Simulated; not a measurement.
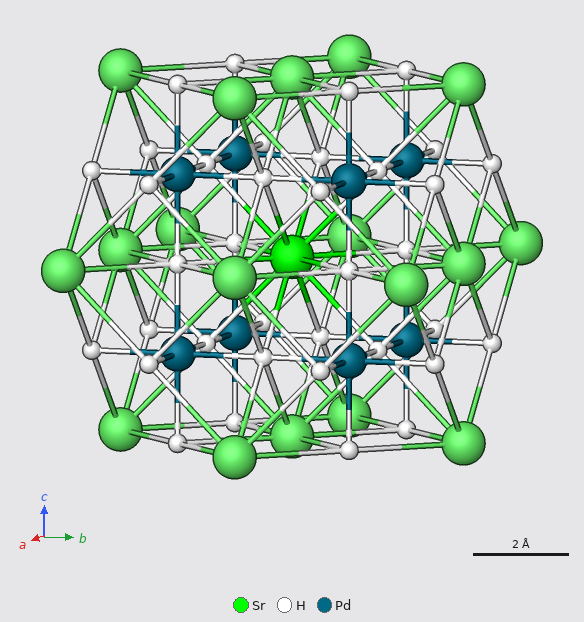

*The structure as given in the input (ball-and-stick view of the cell of the calculation, seen slightly off an axis; neighbours outside the cell are drawn fainter).*

Run report: SrPdH3, single-point calculation

System: SrPdH3 (Pm-3m, 5 atoms in the cell).
Method: DFT PBE, scalar-relativistic, plane waves, PAW.

The structure derives from a Materials Project entry. It belongs to a series of runs on one base structure; here: input drawn at random.

## Input
```yaml
crystal:
  lattice:
    - [3.82819304, 0.0, 0.0]
    - [0.0, 3.82819304, 0.0]
    - [0.0, 0.0, 3.82819304]
  atoms:
    - { symbol: Sr, position: [0.5, 0.5, 0.5] }
    - { symbol: H, position: [0.5, 0.0, 0.0] }
    - { symbol: H, position: [0.0, 0.5, 0.0] }
    - { symbol: H, position: [0.0, 0.0, 0.5] }
    - { symbol: Pd, position: [0.0, 0.0, 0.0] }
basis:
  ecutwfc: 200
kpoints:
  mp_grid: { grid: [4, 4, 4] }
hamiltonian:
  xc: pbe
  dispersion: d2
scf:
  occupations: { method: gaussian, width: 0.1 }
  max_iter: 57
output:
  forces: true
  stress: true
  eigenvalues: true
```

Launched with:
```bash
dft run input.yaml --threads 1 --pin off --max-ram 1331MiB --backend cpu --events-out ev --progress --plain --runs-dir out
```

## Log
```
Error: YAML parse error: error: line 18 column 15: hamiltonian.dispersion: `d2` is not `none`, `rvv10`, `d3bj`, `d3bjatm`, `d4` or a map `{method: …, s8: …, a1: …, a2_bohr: …}` (numbers without units, a2 in bohr) or `{method: …, functional: …}`
  --> <input>:18:15
   |
16 | hamiltonian:
17 |   xc: pbe
18 |   dispersion: d2
   |               ^ hamiltonian.dispersion: `d2` is not `none`, `rvv10`, `d3bj`, `d3bjatm`, `d4` or a map `{method: …, s8: …, a1: …, a2_bohr: …}` (numbers without units, a2 in bohr) or `{method: …, functional: …}`
19 | scf:
20 |   occupations: { method: gaussian, width: 0.1 }
   |
```

## Outcome

```json
{"quantity": "outcome", "value": "refused by the program"}
{"quantity": "space group (tolerance 0.01 Å)", "value": "Pm-3m (221)"}
{"quantity": "hardware", "value": "1 CPU thread, shared host"}
```

## Diagnosis

The program refused the input: “YAML parse error: error: line 18 column 15: hamiltonian.dispersion: `d2` is not `none`, `rvv10`, `d3bj`, `d3bjatm`, `d4` or a map `{method: …, s8: …, a1: …, a2_bohr: …}` (numbers without units, a2 in bohr) or `{method: …, functional: …}` --> <input>:18:15 | 16 | hamiltonian: 17 | xc: pbe 18 | dispersion: d2 | ^ …”

Timing: the PBE single point behind this (5 atoms in its input) lasted 0.03 s of wall time on one thread (processor not recorded). The program was a development build.
